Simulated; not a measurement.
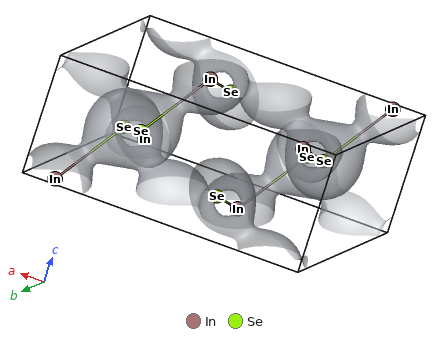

Figure. InSe. Isosurface of the valence electron density at 0.3 e/Å³ (grey), seen at an oblique angle. Sticks mark near contacts.

Space group C2/m; a cell that goes back to a database of computed crystals (as listed there, or changed since), not necessarily the ambient phase; started from the database structure prototype, which need not be the ambient phase; changed on purpose from its base cell (uniaxial x strain -2.8%); computed pressure about 4 GPa in this cell.

These are results of DFT, PBE, plane waves, PAW, not measurements.

Which contacts does the surface bridge?

At this value the density is joined into sheets; it holds about 85 % of the electrons treated as valence (semicore included). It bridges the shortest In–Se (2.65 Å) and In–In (2.74 Å) contacts, where the density stays above the isovalue. On the grid the lowest density along these lines, outside the cores, is 0.39 e/Å³ (In–Se, 2.65 Å) and 0.36 e/Å³ (In–In, 2.74 Å).

Does the calculation give a band gap?

It is gapped, with a Kohn–Sham gap of 0.82 eV at the computed k-points (the band edges may lie off the mesh, which would make the gap smaller).

The PBE single point behind this (4 atoms in its input) needed 14 s (wall time) on 4 threads of Intel Xeon at 2.5 GHz (Skylake/Cascade Lake), with a peak memory of 0.57 GiB. Command: `dft run input.yaml --threads 4 --pin off --max-ram 4608MiB --backend cpu --events-out ev --progress --plain --runs-dir out`. The host was shared, so the time is rough. The program was a development build.
